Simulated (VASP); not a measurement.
Geometry relaxation of NbRu (part 2 of 2)

Continued. System: NbRu (P4/mmm, 2 atoms in the cell). Method: Kohn-Sham DFT of a periodic cell, LDA, VASP PAW LDA potentials, recommended, no spin polarisation (VASP 6.6.1); cutoff 250 eV, 9×9×8 k-mesh, fermi-dirac of 0.05 eV. The structure derives from an entry of the Crystallography Open Database. Some settings of this run were made unusual or wrong on purpose.

Geometry of the input (Å; fractional positions):
```
3.0000  0.0000  0.0000
0.0000  3.0000  0.0000
0.0000  0.0000  3.3800
Ru 0.5000  0.5000  0.5000
Nb 0.0000  0.0000  0.0000
```

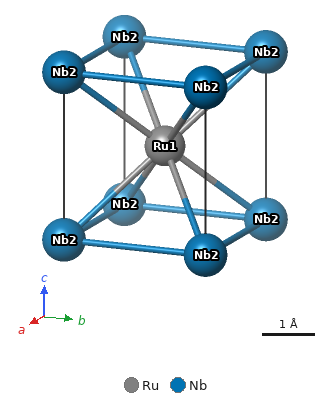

Fig. 1: The geometry at step 3 of the log (ball-and-stick view of the cell of the calculation, seen slightly off an axis; atoms are numbered from 1 in the order of the input).

Parts of OUTCAR, continued
```
  FREE ENERGIE OF THE ION-ELECTRON SYSTEM (eV)
  ---------------------------------------------------
  free  energy   TOTEN  =       -22.2629221294 eV

  energy  without entropy=      -22.2374689905  energy(sigma->0) =      -22.25019556

--------------------------------------- Ionic step        2  -------------------------------------------

 number of electron      27.0000077 magnetization

------------------------ aborting loop because EDIFF is reached ----------------------------------------

  FORCE on cell =-STRESS in cart. coord.  units (eV):
  Direction    XX          YY          ZZ          XY          YZ          ZX
  --------------------------------------------------------------------------------------
  -------------------------------------------------------------------------------------
  Total        6.0742857      6.0742857      6.1330916      0.0000000      0.0000000      0.0000000
  in kB      359.1036134    359.1036134    362.5801399      0.0000000      0.0000000      0.0000000
  external PRESSURE =     360.2624556 kB  Pullay stress =       0.0000000 kB

 VOLUME and BASIS-vectors are now :
 -----------------------------------------------------------------------------
  energy-cutoff  :      250.00
  volume of cell :       27.10
      direct lattice vectors                 reciprocal lattice vectors
     2.893005238  0.000000000  0.000000000     0.345661317  0.000000000 -0.000000000
     0.000000000  2.893005238  0.000000000     0.000000000  0.345661317  0.000000000
     0.000000000  0.000000000  3.238080070     0.000000000  0.000000000  0.308824976

 POSITION                                       TOTAL-FORCE (eV/Angst)
 -----------------------------------------------------------------------------------
      1.44650      1.44650      1.61904        -0.000000      0.000000      0.000000
      0.00000      0.00000      0.00000         0.000000      0.000000      0.000000
 -----------------------------------------------------------------------------------
    total drift:                                0.000000      0.000000     -0.000000

  FREE ENERGIE OF THE ION-ELECTRON SYSTEM (eV)
  ---------------------------------------------------
  free  energy   TOTEN  =       -22.0081680833 eV

  energy  without entropy=      -21.9894494625  energy(sigma->0) =      -21.99880877

--------------------------------------- Ionic step        3  -------------------------------------------

 number of electron      26.9999870 magnetization

------------------------ aborting loop because EDIFF is reached ----------------------------------------

  FORCE on cell =-STRESS in cart. coord.  units (eV):
  Direction    XX          YY          ZZ          XY          YZ          ZX
  --------------------------------------------------------------------------------------
  -------------------------------------------------------------------------------------
  Total        0.0135929      0.0135929     -0.1817662      0.0000000      0.0000000     -0.0000000
  in kB        0.7329733      0.7329733     -9.8014140      0.0000000      0.0000000     -0.0000000
  external PRESSURE =      -2.7784891 kB  Pullay stress =       0.0000000 kB

 VOLUME and BASIS-vectors are now :
 -----------------------------------------------------------------------------
  energy-cutoff  :      250.00
  volume of cell :       29.71
      direct lattice vectors                 reciprocal lattice vectors
     2.977858915  0.000000000  0.000000000     0.335811745  0.000000000 -0.000000000
     0.000000000  2.977858915  0.000000000     0.000000000  0.335811745  0.000000000
     0.000000000  0.000000000  3.350631635     0.000000000  0.000000000  0.298451190

 POSITION                                       TOTAL-FORCE (eV/Angst)
 -----------------------------------------------------------------------------------
      1.48893      1.48893      1.67532        -0.000000      0.000000      0.000000
      0.00000      0.00000      0.00000         0.000000      0.000000      0.000000
 -----------------------------------------------------------------------------------
    total drift:                                0.000000      0.000000     -0.000000

  FREE ENERGIE OF THE ION-ELECTRON SYSTEM (eV)
  ---------------------------------------------------
  free  energy   TOTEN  =       -22.2821793336 eV

  energy  without entropy=      -22.2577344223  energy(sigma->0) =      -22.26995688

--------------------------------------- Ionic step        4  -------------------------------------------

 number of electron      26.9999870 magnetization

------------------------ aborting loop because EDIFF is reached ----------------------------------------

  FORCE on cell =-STRESS in cart. coord.  units (eV):
  Direction    XX          YY          ZZ          XY          YZ          ZX
  --------------------------------------------------------------------------------------
  -------------------------------------------------------------------------------------
  Total        0.0688592      0.0688592     -0.1235954      0.0000000      0.0000000      0.0000000
  in kB        3.7163207      3.7163207     -6.6704281      0.0000000      0.0000000      0.0000000
  external PRESSURE =       0.2540711 kB  Pullay stress =       0.0000000 kB

 VOLUME and BASIS-vectors are now :
 -----------------------------------------------------------------------------
  energy-cutoff  :      250.00
  volume of cell :       29.69
      direct lattice vectors                 reciprocal lattice vectors
     2.977048353  0.000000000  0.000000000     0.335903177  0.000000000 -0.000000000
     0.000000000  2.977048353  0.000000000     0.000000000  0.335903177  0.000000000
     0.000000000  0.000000000  3.349556489     0.000000000  0.000000000  0.298546988

 POSITION                                       TOTAL-FORCE (eV/Angst)
 -----------------------------------------------------------------------------------
      1.48852      1.48852      1.67478        -0.000000      0.000000      0.000000
      0.00000      0.00000      0.00000         0.000000      0.000000      0.000000
 -----------------------------------------------------------------------------------
    total drift:                                0.000000      0.000000     -0.000000

  FREE ENERGIE OF THE ION-ELECTRON SYSTEM (eV)
  ---------------------------------------------------
  free  energy   TOTEN  =       -22.2822055173 eV

  energy  without entropy=      -22.2578029334  energy(sigma->0) =      -22.27000423

--------------------------------------- Ionic step        5  -------------------------------------------

 number of electron      26.9999871 magnetization

------------------------ aborting loop because EDIFF is reached ----------------------------------------

  FORCE on cell =-STRESS in cart. coord.  units (eV):
  Direction    XX          YY          ZZ          XY          YZ          ZX
  --------------------------------------------------------------------------------------
  -------------------------------------------------------------------------------------
  Total        0.0892039      0.0892039     -0.1026069      0.0000000      0.0000000      0.0000000
  in kB        4.8166828      4.8166828     -5.5403965      0.0000000      0.0000000      0.0000000
  external PRESSURE =       1.3643231 kB  Pullay stress =       0.0000000 kB

 VOLUME and BASIS-vectors are now :
 -----------------------------------------------------------------------------
  energy-cutoff  :      250.00
  volume of cell :       29.67
      direct lattice vectors                 reciprocal lattice vectors
     2.976589319  0.000000000  0.000000000     0.335954978  0.000000000 -0.000000000
     0.000000000  2.976589319  0.000000000     0.000000000  0.335954978  0.000000000
     0.000000000  0.000000000  3.348947618     0.000000000  0.000000000  0.298601266

 POSITION                                       TOTAL-FORCE (eV/Angst)
 -----------------------------------------------------------------------------------
      1.48829      1.48829      1.67447        -0.000000      0.000000      0.000000
      0.00000      0.00000      0.00000         0.000000      0.000000      0.000000
 -----------------------------------------------------------------------------------
    total drift:                                0.000000      0.000000     -0.000000

  FREE ENERGIE OF THE ION-ELECTRON SYSTEM (eV)
  ---------------------------------------------------
  free  energy   TOTEN  =       -22.2821983336 eV

  energy  without entropy=      -22.2578188224  energy(sigma->0) =      -22.27000858

--------------------------------------- Ionic step        6  -------------------------------------------

 number of electron      26.9999871 magnetization

------------------------ aborting loop because EDIFF is reached ----------------------------------------

  FORCE on cell =-STRESS in cart. coord.  units (eV):
  Direction    XX          YY          ZZ          XY          YZ          ZX
  --------------------------------------------------------------------------------------
  -------------------------------------------------------------------------------------
  Total        0.0576213      0.0576213     -0.0140059      0.0000000      0.0000000      0.0000000
  in kB        3.1110402      3.1110402     -0.7561933      0.0000000      0.0000000      0.0000000
  external PRESSURE =       1.8219624 kB  Pullay stress =       0.0000000 kB

 VOLUME and BASIS-vectors are now :
 -----------------------------------------------------------------------------
  energy-cutoff  :      250.00
  volume of cell :       29.67
      direct lattice vectors                 reciprocal lattice vectors
     2.980642718  0.000000000  0.000000000     0.335498110  0.000000000  0.000000000
     0.000000000  2.980642718  0.000000000     0.000000000  0.335498110  0.000000000
    -0.000000000  0.000000000  3.340164858    -0.000000000  0.000000000  0.299386420

 POSITION                                       TOTAL-FORCE (eV/Angst)
 -----------------------------------------------------------------------------------
      1.49032      1.49032      1.67008         0.000000      0.000000      0.000000
      0.00000      0.00000      0.00000        -0.000000      0.000000      0.000000
 -----------------------------------------------------------------------------------
    total drift:                                0.000000      0.000000     -0.000000

  FREE ENERGIE OF THE ION-ELECTRON SYSTEM (eV)
  ---------------------------------------------------
  free  energy   TOTEN  =       -22.2825485057 eV

  energy  without entropy=      -22.2584208204  energy(sigma->0) =      -22.27048466

--------------------------------------- Ionic step        7  -------------------------------------------

 number of electron      26.9999871 magnetization

 Free energy of the ion-electron system (eV)
  ---------------------------------------------------
  ext. energy  EPLUGINS =         0.00000000
  ---------------------------------------------------
  free energy    TOTEN  =       -22.28260443 eV

  energy without entropy =      -22.25869563  energy(sigma->0) =      -22.27065003

 E-fermi :  13.3232     XC(G=0): -13.8014     alpha+bet :-20.7496

 val. band max:       13.3209796406   @ k =   0.3333   0.0000   0.0000
 cond. band min:      13.3250154720   @ k =   0.2222   0.0000   0.1250
 fundamental gap:      0.0040358314
 Fermi energy:        13.3231713354

 k-point     1 :       0.0000    0.0000    0.0000
  band No.  band energies     occupation
      1     -41.6757      2.00000
      2     -29.4678      2.00000
      3     -29.3446      2.00000
      4     -29.3446      2.00000
      5     -17.8095      2.00000
      6     -17.6049      2.00000
      7     -17.6049      2.00000
      8       5.7266      2.00000
      9       7.1328      2.00000
     10       7.3978      2.00000
     11      10.8420      2.00000
     12      10.8420      2.00000
     13      11.8452      2.00000
     14      13.5954      0.00860
     15      15.0305      0.00000
     16      17.2735      0.00000
     17      17.5041      0.00000

 k-point     2 :       0.1111    0.0000    0.0000
  band No.  band energies     occupation
      1     -41.6688      2.00000
      2     -29.4646      2.00000
      3     -29.3661      2.00000
      4     -29.3420      2.00000
      5     -17.8084      2.00000
      6     -17.6925      2.00000
      7     -17.6013      2.00000
      8       6.0333      2.00000
      9       7.3207      2.00000
     10       7.6413      2.00000
     11      10.7831      2.00000
     12      10.9497      2.00000
     13      11.7636      2.00000
     14      13.6391      0.00360
     15      14.8671      0.00000
     16      16.3388      0.00000
     17      16.5988      0.00000

 k-point     3 :       0.2222    0.0000    0.0000
  band No.  band energies     occupation
      1     -41.6506      2.00000
      2     -29.4525      2.00000
      3     -29.4192      2.00000
      4     -29.3331      2.00000
      5     -17.9096      2.00000
      6     -17.8054      2.00000
      7     -17.5922      2.00000
      8       6.8796      2.00000
      9       7.7975      2.00000
     10       8.3376      2.00000
     11      10.6719      2.00000
     12      11.2585      2.00000
     13      11.5869      2.00000
     14      13.2667      1.51143
     15      14.6713      0.00000
     16      14.9441      0.00000
     17      15.3437      0.00000

 k-point     4 :       0.3333    0.0000    0.0000
  band No.  band energies     occupation
      1     -41.6297      2.00000
      2     -29.4796      2.00000
      3     -29.4399      2.00000
      4     -29.3239      2.00000
      5     -18.1488      2.00000
      6     -17.8022      2.00000
      7     -17.5819      2.00000
      8       8.0264      2.00000
      9       8.5030      2.00000
     10       9.1642      2.00000
     11      10.6377      2.00000
     12      11.4395      2.00000
     13      11.6935      2.00000
     14      12.2676      2.00000
     15      13.3210      1.02191
     16      14.2445      0.00000
     17      15.4360      0.00000

 k-point     5 :       0.4444    0.0000    0.0000
  band No.  band energies     occupation
      1     -41.6165      2.00000
      2     -29.5219      2.00000
      3     -29.4334      2.00000
      4     -29.3185      2.00000
      5     -18.3009      2.00000
      6     -17.8001      2.00000
      7     -17.5752      2.00000
      8       9.0215      2.00000
      9       9.3142      2.00000
     10       9.6202      2.00000
     11      10.7108      2.00000
     12      11.2429      2.00000
     13      11.3842      2.00000
     14      12.0666      2.00000
     15      12.4916      2.00000
     16      13.5987      0.00805
     17      15.3805      0.00000

 [... the levels of 18 k-points are left out ...]

 k-point    24 :       0.4444    0.1111    0.1250
  band No.  band energies     occupation
      1     -41.6047      2.00000
      2     -29.5282      2.00000
      3     -29.4421      2.00000
      4     -29.3430      2.00000
      5     -18.2701      2.00000
      6     -17.8159      2.00000
      7     -17.6448      2.00000
      8       8.7790      2.00000
      9       9.2121      2.00000
     10       9.4096      2.00000
     11      10.2325      2.00000
     12      10.9184      2.00000
     13      11.2805      2.00000
     14      12.5657      2.00000
     15      13.2426      1.66715
     16      14.5486      0.00000
     17      15.8666      0.00000

 [... further k-points ...]

------------------------ aborting loop because EDIFF is reached ----------------------------------------

  FORCE on cell =-STRESS in cart. coord.  units (eV):
  Direction    XX          YY          ZZ          XY          YZ          ZX
  --------------------------------------------------------------------------------------
  -------------------------------------------------------------------------------------
  Total        0.0343104      0.0343104      0.0283695      0.0000000      0.0000000     -0.0000000
  in kB        1.8523612      1.8523612      1.5316209      0.0000000      0.0000000     -0.0000000
  external PRESSURE =       1.7454478 kB  Pullay stress =       0.0000000 kB

 VOLUME and BASIS-vectors are now :
 -----------------------------------------------------------------------------
  energy-cutoff  :      250.00
  volume of cell :       29.68
      direct lattice vectors                 reciprocal lattice vectors
     2.983108345  0.000000000  0.000000000     0.335220811  0.000000000  0.000000000
     0.000000000  2.983108345  0.000000000     0.000000000  0.335220811  0.000000000
    -0.000000000  0.000000000  3.334822425    -0.000000000  0.000000000  0.299866042

 POSITION                                       TOTAL-FORCE (eV/Angst)
 -----------------------------------------------------------------------------------
      1.49155      1.49155      1.66741         0.000000      0.000000      0.000000
     -0.00000      0.00000      3.33482        -0.000000      0.000000      0.000000
 -----------------------------------------------------------------------------------
    total drift:                                0.000000      0.000000     -0.000000

  FREE ENERGIE OF THE ION-ELECTRON SYSTEM (eV)
  ---------------------------------------------------
  free  energy   TOTEN  =       -22.2826044294 eV

  energy  without entropy=      -22.2586956273  energy(sigma->0) =      -22.27065003

 reached required accuracy - stopping structural energy minimisation
```

CONTCAR
```
NbRu
   1.00000000000000
     2.9831083452344629    0.0000000000000000    0.0000000000000000
     0.0000000000000000    2.9831083452344629    0.0000000000000000
    -0.0000000000000000    0.0000000000000000    3.3348224254810250
  Ru              Nb
     1     1
Direct
     0.5000000000000000    0.5000000000000000    0.5000000000000000
     0.0000000000000000    0.0000000000000000    1.0000000000000000

  0.00000000E+00  0.00000000E+00  0.00000000E+00
  0.00000000E+00  0.00000000E+00  0.00000000E+00
```

Trajectory as extended XYZ (Å, eV, eV/Å), 7 frames, from step=0 to step=6
```
2
Lattice="3.0000 0.0000 0.0000 0.0000 3.0000 0.0000 0.0000 0.0000 3.3800" Properties=species:S:1:pos:R:3:forces:R:3 step=0 energy=-22.26292
Ru    1.5000    1.5000    1.6900    0.0000   0.0000   0.0000
Nb    0.0000    0.0000    0.0000    0.0000   0.0000   0.0000
2
Lattice="2.8930 0.0000 0.0000 0.0000 2.8930 0.0000 0.0000 0.0000 3.2381" Properties=species:S:1:pos:R:3:forces:R:3 step=1 energy=-22.00817
Ru    1.4465    1.4465    1.6190    0.0000   0.0000   0.0000
Nb    0.0000    0.0000    0.0000    0.0000   0.0000   0.0000
2
Lattice="2.9779 0.0000 0.0000 0.0000 2.9779 0.0000 0.0000 0.0000 3.3506" Properties=species:S:1:pos:R:3:forces:R:3 step=2 energy=-22.28218
Ru    1.4889    1.4889    1.6753    0.0000   0.0000   0.0000
Nb    0.0000    0.0000    0.0000    0.0000   0.0000   0.0000
2
Lattice="2.9770 0.0000 0.0000 0.0000 2.9770 0.0000 0.0000 0.0000 3.3496" Properties=species:S:1:pos:R:3:forces:R:3 step=3 energy=-22.28221
Ru    1.4885    1.4885    1.6748    0.0000   0.0000   0.0000
Nb    0.0000    0.0000    0.0000    0.0000   0.0000   0.0000
2
Lattice="2.9766 0.0000 0.0000 0.0000 2.9766 0.0000 0.0000 0.0000 3.3489" Properties=species:S:1:pos:R:3:forces:R:3 step=4 energy=-22.28220
Ru    1.4883    1.4883    1.6745    0.0000   0.0000   0.0000
Nb    0.0000    0.0000    0.0000    0.0000   0.0000   0.0000
2
Lattice="2.9806 0.0000 0.0000 0.0000 2.9806 0.0000 -0.0000 0.0000 3.3402" Properties=species:S:1:pos:R:3:forces:R:3 step=5 energy=-22.28255
Ru    1.4903    1.4903    1.6701    0.0000   0.0000   0.0000
Nb    0.0000    0.0000    0.0000    0.0000   0.0000   0.0000
2
Lattice="2.9831 0.0000 0.0000 0.0000 2.9831 0.0000 -0.0000 0.0000 3.3348" Properties=species:S:1:pos:R:3:forces:R:3 step=6 energy=-22.28260
Ru    1.4916    1.4916    1.6674    0.0000   0.0000   0.0000
Nb    0.0000    0.0000    3.3348    0.0000   0.0000   0.0000
```

What the run reported

| quantity | value |
| --- | --- |
| outcome | converged |
| space group (tolerance 0.01 Å) | P4/mmm (123) |
| electrons treated | 27 |
| free energy | −22.2826 eV |
| Fermi energy | 13.323 eV |
| gap on the k-point mesh | none (metallic) |
| pressure | 0.17 GPa |
| final volume | 29.68 Å³ |
| largest force (length of the vector) at the end | under 0.001 eV/Å |
| final cell | a = 2.983 Å, b = 2.983 Å, c = 3.335 Å, α = 90.00°, β = 90.00°, γ = 90.00° |
| wall time | 52 s |
| peak memory | 0.11 GiB |

What went wrong

Some settings of this run were drawn to be unusual or wrong (NELM set to 56; NSW set to 30; ENCUT set to 250; PREC set to Normal). It converged; results that depend on the unusual settings are not reference values.

Hardware: one MPI rank of Intel Xeon Platinum 8375C (Ice Lake). The host was shared with other jobs.
